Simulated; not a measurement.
# What a change does: single-point calculation on MoTe₂

System: MoTe₂ (Pm, 9 atoms in the cell).
Method of the first run: DFT LDA, scalar-relativistic, plane waves, PAW, no spin polarisation.

The structure derives from a Materials Project entry. Text and figures count atoms from 1; the logs count them from 0 in places.

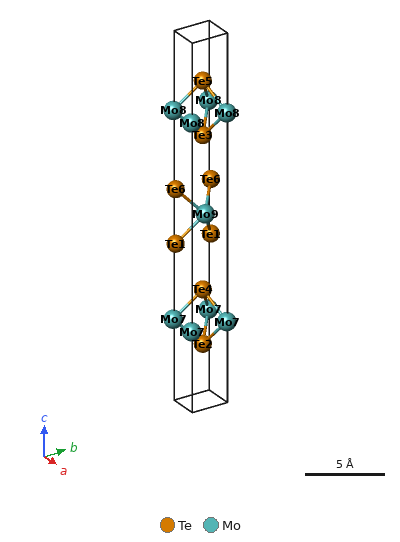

Figure 1. The input geometry (ball-and-stick view of the cell of the calculation, with the vacuum cut short, seen slightly off an axis; atoms are numbered from 1 in the order of the input). An atom can appear more than once, as a periodic image. Near neighbours in the periodic cell (some may lie outside the picture): Te has 3 Mo at 2.68 to 2.70 Å; Mo has 6 Te at 2.68 to 2.70 Å.

### Input file, the first run
```yaml
crystal:
  lattice:
    - [3.4709964735, 0.0, 0.0]
    - [-1.7354982368, 3.0059711225, 0.0]
    - [0.0, 0.0, 30.2065362563]
  atoms:
    - { symbol: Te, position: [0.0864305113, 0.0, 0.9405159683] }
    - { symbol: Te, position: [0.2882337872, 0.6666666667, 0.7128929968] }
    - { symbol: Te, position: [0.2920061225, 0.6666666667, 0.1682534351] }
    - { symbol: Te, position: [0.2920061225, 0.6666666667, 0.8317465649] }
    - { symbol: Te, position: [0.2882337872, 0.6666666667, 0.2871070032] }
    - { symbol: Te, position: [0.0864305113, 0.0, 0.0594840317] }
    - { symbol: Mo, position: [-0.0428773118, 0.0, 0.7722229666] }
    - { symbol: Mo, position: [-0.0428773118, 0.0, 0.2277770334] }
    - { symbol: Mo, position: [0.4190779713, 0.6666666667, 0.0] }
basis:
  ecutwfc: 420
kpoints:
  mp_grid: { grid: [12, 12, 1] }
hamiltonian:
  xc: lda
scf:
  occupations: { method: gaussian, width: 0.05 }
output:
  forces: true
  stress: true
  eigenvalues: true
```

Launched with:
```bash
dft run input.yaml --threads 2 --pin off --max-ram 5120MiB --backend cpu --events-out ev --progress --plain --runs-dir out
```

Hardware: 2 threads of Intel Xeon (Granite Rapids), 32 GiB of memory available, shared host.

### Output, shortened to warnings, some set-up lines, iterations and results (the first run)
```
Basis set: ecut = 420 eV, 6143 PW (Γ)
Symmetry: 2 space group operations
k-points: 74 of 144 (time reversal used)
Initial density: superposition of atomic densities (neutral atoms: chi_scale 0, normalization atom), corrected by the library's trained network
[...]
SCF iter   1: F=—  HF=-55494.196763 eV  |F-HF|=—  |Δ(HF+E_count)|=         —  Δρ=6.32e-3  dr2=1.68e-1  ethr=1.77e-3  ⟨swp⟩=9.2  Hψ=25904  notcnv=0  defer=35
SCF iter   2: F=—  HF=-55494.181178 eV  |F-HF|=—  |Δ(HF+E_count)|=   1.56e-2  Δρ=3.40e-3  dr2=5.70e-2  ethr=1.22e-4  ⟨swp⟩=2.0  Hψ=9205  notcnv=0  defer=439
SCF iter   3: F=—  HF=-55494.177300 eV  |F-HF|=—  |Δ(HF+E_count)|=   3.88e-3  Δρ=2.03e-3  dr2=1.15e-2  ethr=4.13e-5  ⟨swp⟩=2.0  Hψ=7534  notcnv=0  defer=217
SCF iter   4: F=—  HF=-55494.176956 eV  |F-HF|=—  |Δ(HF+E_count)|=   3.43e-4  Δρ=9.76e-4  dr2=5.17e-3  ethr=8.35e-6  ⟨swp⟩=2.0  Hψ=7290  notcnv=0  defer=217
SCF iter   5: F=—  HF=-55494.176566 eV  |F-HF|=—  |Δ(HF+E_count)|=   3.91e-4  Δρ=2.38e-4  dr2=1.82e-4  ethr=3.75e-6  ⟨swp⟩=2.0  Hψ=6926  notcnv=0  defer=217
SCF iter   6: F=—  HF=-55494.176564 eV  |F-HF|=—  |Δ(HF+E_count)|=   1.85e-6  Δρ=9.96e-5  dr2=7.41e-5  ethr=1.32e-7  ⟨swp⟩=2.7  Hψ=7727  notcnv=0  defer=217
SCF iter   7: F=—  HF=-55494.176749 eV  |F-HF|=—  |Δ(HF+E_count)|=   1.85e-4  Δρ=3.98e-5  dr2=1.33e-5  ethr=5.37e-8  ⟨swp⟩=2.0  Hψ=7016  notcnv=0  defer=217
SCF iter   8: F=—  HF=-55494.176750 eV  |F-HF|=—  |Δ(HF+E_count)|=   8.01e-7  Δρ=1.42e-5  dr2=2.51e-6  ethr=9.63e-9  ⟨swp⟩=2.0  Hψ=7156  notcnv=0  defer=217
SCF iter   9: F=—  HF=-55494.176750 eV  |F-HF|=—  |Δ(HF+E_count)|=   2.54e-7  Δρ=4.43e-6  dr2=2.12e-7  ethr=1.82e-9  ⟨swp⟩=2.0  Hψ=7365  notcnv=0  defer=217
SCF iter  10: F=-55494.176750 eV  HF=-55494.176750 eV  |F-HF|=6.77e-9  |Δ(HF+E_count)|=   6.94e-8  Δρ=1.56e-6  dr2=1.95e-8  ethr=7.25e-11  ⟨swp⟩=11.3  Hψ=23527  notcnv=0
SCF 1 converged in 10 iterations: F = -55494.176750 eV  dr2 = 1.95e-8
SCF converged after 10 iterations
Free energy (F): -55494.176750 eV
Harris-Foulkes:  -55494.176750 eV  (|F-HF|=6.77e-9)
Internal energy: -55494.176750 eV  (E = F + TS)
E sigma→0 (E₀):  -55494.176750 eV
Fermi energy:    7.653780 eV
--- Per-component energies (eV) ---
  E_band       = -2430.420791
  E_kinetic    = 2428.752721
  E_local      = -101988.736708  (includes V_loc(G=0)·N_el)
  E_nonlocal   = -1380.220110
  E_hartree    = 51287.438090
  E_xc         = -1296.018335
  E_vxc        = -1322.600261  (∫ρ·V_xc dr)
  E_paw        = -36332.109718  (= ΣΔE_a)
  E_vpaw       = -2742.457204  (= ΣTr[D̂ρ^β])
  E_aug_tail   = -0.000962  (compensation charges beyond the density's cutoff)
  E_ewald      = 31781.227855
  E_core_change = 5.490416  (= ΣΔE_core)
  E_smearing   = -0.000000  (= −TS)
  E_closure    = -0.000000  (closes the sum)
  Σ components = -55494.176750   (vs F -55494.176750, Δ=0.00e0)
--- Forces (eV/Å), atoms counted from 1 ---
  atom   1  Te    -0.08158842     0.02362132     0.05213989
  atom   2  Te     0.04568897    -0.00038811    -0.00099680
  atom   3  Te     0.03593416    -0.02386826     0.05430224
  atom   4  Te     0.03593416    -0.02386826    -0.05430224
  atom   5  Te     0.04568897    -0.00038811     0.00099680
  atom   6  Te    -0.08158842     0.02362132    -0.05213989
  atom   7  Mo     0.02807053    -0.00638551    -0.00241741
  atom   8  Mo     0.02807053    -0.00638551     0.00241741
  atom   9  Mo    -0.05621208     0.01403960     0.00000000
  max |Σ_I F_I| component: 1.59e-6 eV/Å
--- Stress (GPa, compression-positive) ---
        0.014600      -0.064850       0.000000
       -0.064850       0.071558       0.000000
        0.000000       0.000000       0.208040
  P = ⅓ Tr σ = 0.0981 GPa (0.981 kbar)
```

The input of the second run differs as follows (lines with − go, lines with + come):
```diff
-    - { symbol: Te, position: [0.0864305113, 0.0, 0.9405159683] }
-    - { symbol: Te, position: [0.2882337872, 0.6666666667, 0.7128929968] }
-    - { symbol: Te, position: [0.2920061225, 0.6666666667, 0.1682534351] }
-    - { symbol: Te, position: [0.2920061225, 0.6666666667, 0.8317465649] }
-    - { symbol: Te, position: [0.2882337872, 0.6666666667, 0.2871070032] }
-    - { symbol: Te, position: [0.0864305113, 0.0, 0.0594840317] }
-    - { symbol: Mo, position: [-0.0428773118, 0.0, 0.7722229666] }
-    - { symbol: Mo, position: [-0.0428773118, 0.0, 0.2277770334] }
-    - { symbol: Mo, position: [0.4190779713, 0.6666666667, 0.0] }
+    - { symbol: Te, position: [-0.1152406818, 0.0, 0.9405159683] }
+    - { symbol: Te, position: [0.3934660615, 0.6666666667, 0.7128929968] }
+    - { symbol: Te, position: [0.3884362811, 0.6666666667, 0.1682534351] }
+    - { symbol: Te, position: [0.3884362811, 0.6666666667, 0.8317465649] }
+    - { symbol: Te, position: [0.3934660615, 0.6666666667, 0.2871070032] }
+    - { symbol: Te, position: [-0.1152406818, 0.0, 0.0594840317] }
+    - { symbol: Mo, position: [0.0571697491, 0.0, 0.7722229666] }
+    - { symbol: Mo, position: [0.0571697491, 0.0, 0.2277770334] }
+    - { symbol: Mo, position: [0.2190071493, 0.6666666667, 0.0] }
```

Predict how the results change.

With the same functional and potentials, the second run lies 4.1 meV per atom higher. The largest force goes from 0.100 to 0.143 eV/Å. The number of SCF iterations is the same.

### Output, shortened to warnings, some set-up lines, iterations and results (the second run)
```
Basis set: ecut = 420 eV, 6143 PW (Γ)
Symmetry: 2 space group operations
k-points: 74 of 144 (time reversal used)
Initial density: superposition of atomic densities (neutral atoms: chi_scale 0, normalization atom), corrected by the library's trained network
[...]
SCF iter   1: F=—  HF=-55494.160577 eV  |F-HF|=—  |Δ(HF+E_count)|=         —  Δρ=6.34e-3  dr2=1.73e-1  ethr=1.77e-3  ⟨swp⟩=9.1  Hψ=25734  notcnv=0  defer=31
SCF iter   2: F=—  HF=-55494.144286 eV  |F-HF|=—  |Δ(HF+E_count)|=   1.63e-2  Δρ=3.40e-3  dr2=5.84e-2  ethr=1.25e-4  ⟨swp⟩=2.0  Hψ=9275  notcnv=0  defer=441
SCF iter   3: F=—  HF=-55494.140246 eV  |F-HF|=—  |Δ(HF+E_count)|=   4.04e-3  Δρ=2.04e-3  dr2=1.18e-2  ethr=4.23e-5  ⟨swp⟩=2.0  Hψ=7521  notcnv=0  defer=219
SCF iter   4: F=—  HF=-55494.139861 eV  |F-HF|=—  |Δ(HF+E_count)|=   3.85e-4  Δρ=9.89e-4  dr2=5.48e-3  ethr=8.51e-6  ⟨swp⟩=2.0  Hψ=7318  notcnv=0  defer=219
SCF iter   5: F=—  HF=-55494.139429 eV  |F-HF|=—  |Δ(HF+E_count)|=   4.31e-4  Δρ=2.38e-4  dr2=1.85e-4  ethr=3.97e-6  ⟨swp⟩=2.0  Hψ=6898  notcnv=0  defer=219
SCF iter   6: F=—  HF=-55494.139425 eV  |F-HF|=—  |Δ(HF+E_count)|=   4.60e-6  Δρ=1.01e-4  dr2=7.62e-5  ethr=1.34e-7  ⟨swp⟩=2.7  Hψ=7739  notcnv=0  defer=219
SCF iter   7: F=—  HF=-55494.139609 eV  |F-HF|=—  |Δ(HF+E_count)|=   1.84e-4  Δρ=3.98e-5  dr2=1.35e-5  ethr=5.52e-8  ⟨swp⟩=2.0  Hψ=6977  notcnv=0  defer=218
SCF iter   8: F=—  HF=-55494.139610 eV  |F-HF|=—  |Δ(HF+E_count)|=   7.59e-7  Δρ=1.45e-5  dr2=2.64e-6  ethr=9.75e-9  ⟨swp⟩=2.0  Hψ=7218  notcnv=0  defer=218
SCF iter   9: F=—  HF=-55494.139610 eV  |F-HF|=—  |Δ(HF+E_count)|=   2.35e-7  Δρ=4.56e-6  dr2=2.22e-7  ethr=1.91e-9  ⟨swp⟩=2.0  Hψ=7336  notcnv=0  defer=218
SCF iter  10: F=-55494.139610 eV  HF=-55494.139610 eV  |F-HF|=6.13e-9  |Δ(HF+E_count)|=   6.79e-8  Δρ=1.59e-6  dr2=2.00e-8  ethr=7.25e-11  ⟨swp⟩=11.3  Hψ=23549  notcnv=0
SCF 1 converged in 10 iterations: F = -55494.139610 eV  dr2 = 2.00e-8
SCF converged after 10 iterations
Free energy (F): -55494.139610 eV
Harris-Foulkes:  -55494.139610 eV  (|F-HF|=6.13e-9)
Internal energy: -55494.139610 eV  (E = F + TS)
E sigma→0 (E₀):  -55494.139610 eV
Fermi energy:    7.655003 eV
--- Per-component energies (eV) ---
  E_band       = -2430.228944
  E_kinetic    = 2428.910062
  E_local      = -101990.721192  (includes V_loc(G=0)·N_el)
  E_nonlocal   = -1380.200000
  E_hartree    = 51288.453128
  E_xc         = -1296.079686
  E_vxc        = -1322.676036  (∫ρ·V_xc dr)
  E_paw        = -36332.086003  (= ΣΔE_a)
  E_vpaw       = -2742.411569  (= ΣTr[D̂ρ^β])
  E_aug_tail   = -0.000991  (compensation charges beyond the density's cutoff)
  E_ewald      = 31782.094657
  E_core_change = 5.490416  (= ΣΔE_core)
  E_smearing   = -0.000000  (= −TS)
  E_closure    = 0.000000  (closes the sum)
  Σ components = -55494.139610   (vs F -55494.139610, Δ=0.00e0)
--- Forces (eV/Å), atoms counted from 1 ---
  atom   1  Te     0.10356724     0.04069745     0.08985569
  atom   2  Te    -0.06153970    -0.00069789    -0.00223365
  atom   3  Te    -0.04214864    -0.04110972     0.09279814
  atom   4  Te    -0.04214864    -0.04110972    -0.09279814
  atom   5  Te    -0.06153970    -0.00069789     0.00223365
  atom   6  Te     0.10356724     0.04069745    -0.08985569
  atom   7  Mo    -0.03310053    -0.01100908    -0.00452511
  atom   8  Mo    -0.03310053    -0.01100908     0.00452511
  atom   9  Mo     0.06644438     0.02424106     0.00000000
  max |Σ_I F_I| component: 2.57e-6 eV/Å
--- Stress (GPa, compression-positive) ---
        0.024516       0.082718       0.000000
        0.082718       0.126013       0.000000
        0.000000       0.000000       0.363724
  P = ⅓ Tr σ = 0.1714 GPa (1.714 kbar)
```

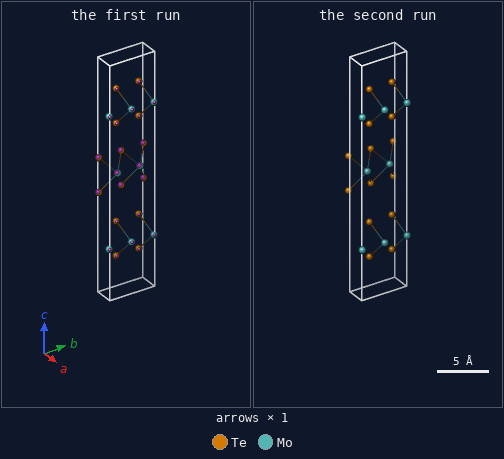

Figure 2. The two input geometries at one scale (ball-and-stick view of the 1 × 2 repeat of the cell, with the vacuum cut short, seen slightly off an axis). The pink arrows on the first give the shifts of the atoms relative to the cell, with their mean removed, at true length. The largest moves, 0.70 Å, are those of Te atoms. By element the largest moves are Te 0.70 Å, Mo 0.69 Å. (The mean shift of all atoms is removed.) The cell doesn't change. Among the contacts that change: Mo–Te 2.683 → 2.695 Å.

### The two runs side by side

```tsv
quantity	the first run	the second run
outcome	converged	converged
free energy per atom (eV)	−6166.0196	−6166.0155
gap on the mesh (eV)	0.80	0.79
pressure (GPa)	0.10	0.17
largest force (eV/Å)	0.100	0.143
SCF iterations	10	10
irreducible k-points	74	74
plane waves at Γ	6143	6143
wall time (shared host)	45 s	45 s
```
